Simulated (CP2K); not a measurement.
# SnP: 6 runs along one coordinate

System: SnP (2 atoms in the cell).
Method: Kohn-Sham DFT of a periodic cell, PBE, GTH-PBE with UZH-TZVP basis, no spin polarisation (CP2K 2026.2).

The 6 runs differ only in the geometry, by an even scaling of the cell at fixed fractional positions. The structure derives from a Materials Project entry.

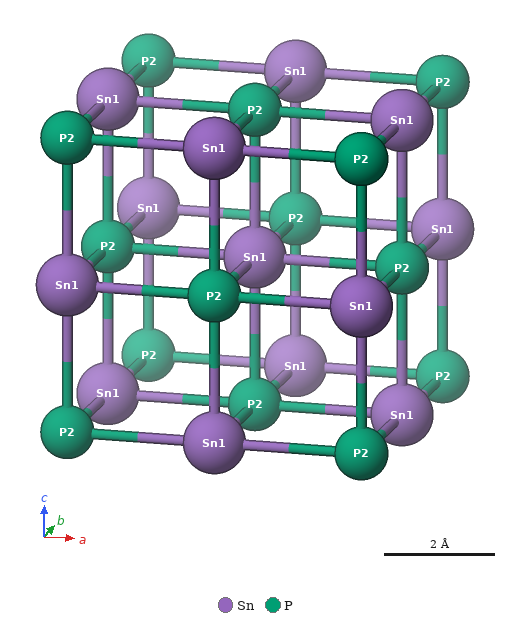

Figure 1. The structure of run 4 (ball-and-stick view of the cell 4 times as large as that of the calculation, set on its symmetry axes, seen slightly off an axis; atoms are numbered from 1 in the order of the input).

## Input of run 4
```
&GLOBAL
  PROJECT snp_eos
  RUN_TYPE ENERGY_FORCE
  PRINT_LEVEL LOW
&END GLOBAL
&FORCE_EVAL
  METHOD QS
  STRESS_TENSOR ANALYTICAL
  &DFT
    BASIS_SET_FILE_NAME BASIS_MOLOPT_UZH
    POTENTIAL_FILE_NAME POTENTIAL_UZH
    WFN_RESTART_FILE_NAME previous-RESTART.kp
    &MGRID
      CUTOFF 450
      REL_CUTOFF 60
      NGRIDS 4
    &END MGRID
    &QS
      METHOD GPW
      EPS_DEFAULT 1.0E-10
    &END QS
    &KPOINTS
      SCHEME MONKHORST-PACK 8 8 8
      GAMMA_CENTERED T
      SYMMETRY T
      SYMMETRY_BACKEND SPGLIB
    &END KPOINTS
    &SCF
      SCF_GUESS RESTART
      EPS_SCF 1.0E-6
      MAX_SCF 100
      ADDED_MOS 10
      CHOLESKY OFF
      EPS_EIGVAL 1.0E-7
      &DIAGONALIZATION ON
        ALGORITHM STANDARD
      &END DIAGONALIZATION
      &MIXING ON
        METHOD BROYDEN_MIXING
        ALPHA 0.4
        BETA 1.5
        NBUFFER 8
      &END MIXING
      &SMEAR ON
        METHOD FERMI_DIRAC
        ELECTRONIC_TEMPERATURE [K] 580.226
      &END SMEAR
    &END SCF
    &XC
      &XC_FUNCTIONAL PBE
      &END XC_FUNCTIONAL
    &END XC
    &PRINT
      &KPOINTS ON
      &END KPOINTS
      &MULLIKEN ON
      &END MULLIKEN
      &MO ON
        ENERGIES T
        OCCUPATION_NUMBERS T
        &EACH
          QS_SCF 0
        &END EACH
        ADD_LAST NUMERIC
      &END MO
    &END PRINT
  &END DFT
  &SUBSYS
    &CELL
      A 3.9566062144 0.0000000000 0.0000000000
      B 1.9783031072 3.4265214944 0.0000000000
      C 1.9783031072 1.1421738315 3.2305554462
      PERIODIC XYZ
    &END CELL
    &COORD
      SCALED
      Sn  0.5000000000 0.5000000000 0.5000000000
      P   0.0000000000 0.0000000000 0.0000000000
    &END COORD
    &KIND Sn
      BASIS_SET TZVP-MOLOPT-PBE-GTH-q4
      POTENTIAL GTH-PBE-q4
    &END KIND
    &KIND P
      BASIS_SET TZVP-MOLOPT-PBE-GTH-q5
      POTENTIAL GTH-PBE-q5
    &END KIND
    &PRINT
      &ATOMIC_COORDINATES ON
      &END ATOMIC_COORDINATES
      &CELL ON
      &END CELL
    &END PRINT
  &END SUBSYS
  &PRINT
    &FORCES ON
    &END FORCES
    &STRESS_TENSOR ON
    &END STRESS_TENSOR
  &END PRINT
&END FORCE_EVAL
```

Command:
```bash
OMP_NUM_THREADS=1 cp2k.psmp -i snp_eos.inp -o snp_eos.out
```

Lattice vectors (Å) and fractional positions of run 4:
```
   3.956606    0.000000    0.000000
   1.978303    3.426521    0.000000
   1.978303    1.142174    3.230555
Sn  0.500000  0.500000  0.500000
P   0.000000  0.000000  0.000000
```

Run 5 differs from it as follows:
```diff
-      A 3.9566062144 0.0000000000 0.0000000000
-      B 1.9783031072 3.4265214944 0.0000000000
-      C 1.9783031072 1.1421738315 3.2305554462
+      A 3.9822991824 0.0000000000 0.0000000000
+      B 1.9911495913 3.4487722575 0.0000000000
+      C 1.9911495913 1.1495907525 3.2515336668
```

## Results, with one run withheld

```csv
run,volume per atom (Å³),"free energy per atom, from the lowest run given (meV)",pressure (GPa)
1,20.181,52.03,8.88
2,20.611,31.29,6.65
3,21.040,16.18,4.67
4,21.899,0.31,1.40
5,22.328,?,?
6,22.758,0.00,−1.21
```

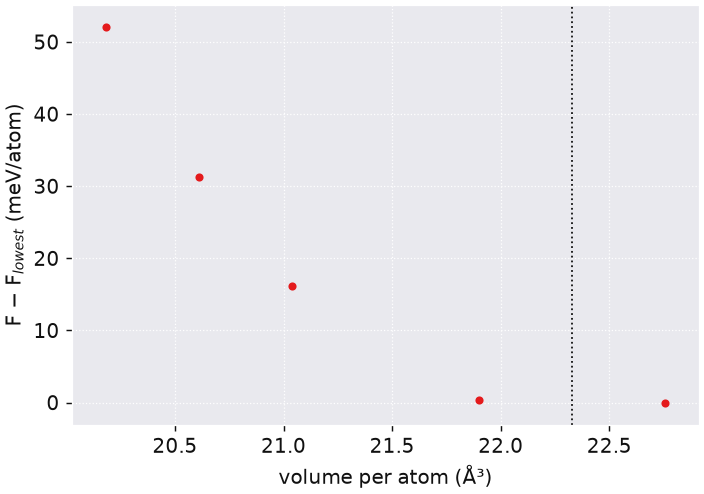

Figure 2. Free energy per atom of the runs given; the dotted line marks run 5.

Estimate the energy of run 5 from the others.

A cubic polynomial in V^(−2/3) (the Birch–Murnaghan form), fitted to the 5 runs given, misses them by at most 0.01 meV per atom. With x = V^(−2/3) − 0.13028 Å⁻², it reads F = 10.278 + 5697.1 x + 7.0103e+05 x² + 3.755e+06 x³ (meV per atom). At run 5 it gives −1.56 meV per atom, and the run itself gives −1.58. The slope of the fit gives a pressure −dF/dV of 0.03 GPa there, and the run prints 0.04 GPa. The fit has its minimum at 22.339 Å³ per atom, where V d²F/dV² gives 66.2 GPa: the bulk modulus at this level, since symmetry fixes the shape and the positions.

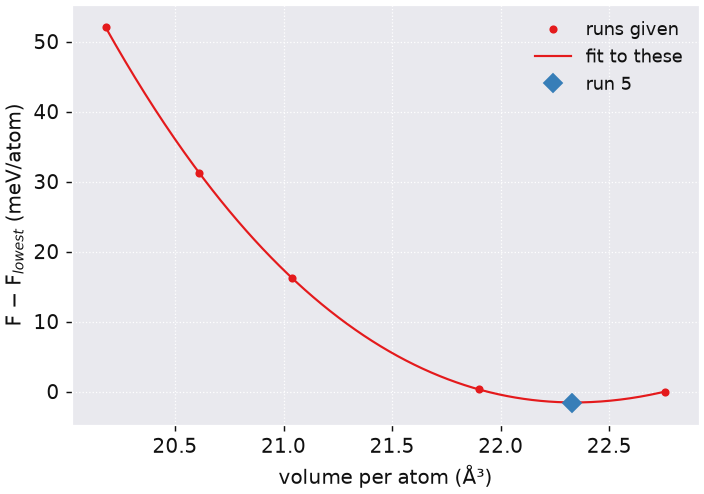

Figure 3. The fit and the withheld run.

## Some lines of the output (run 5)
```
[...]
 CELL| Volume [angstrom^3]:                                            44.656703
 CELL_REF| Volume [angstrom^3]:                                        44.656703
                        Smear method:                                FERMI_DIRAC
  Step     Update method      Time    Convergence         Total energy    Change
  Fermi energy:                                                 0.21208363235852
  Total energy:                                               -10.07822967986743
  Total energy (extrapolated to T->0):                        -10.07806610763176
 MO| E(Fermi):            0.212084 a.u.          5.771089 eV
 MO| Band gap:            0.241531 a.u.          6.572391 eV
 MO| Band gap:            0.258118 a.u.          7.023739 eV
 MO| Band gap:            0.252904 a.u.          6.881875 eV
```

Time and hardware: 6 timed runs behind this (PBE single point; inputs of 2 atoms) needed 14 to 23 s of wall time each (median 21 s), on one thread of Arm Neoverse V2. The hosts were shared with other jobs, which can slow a run.
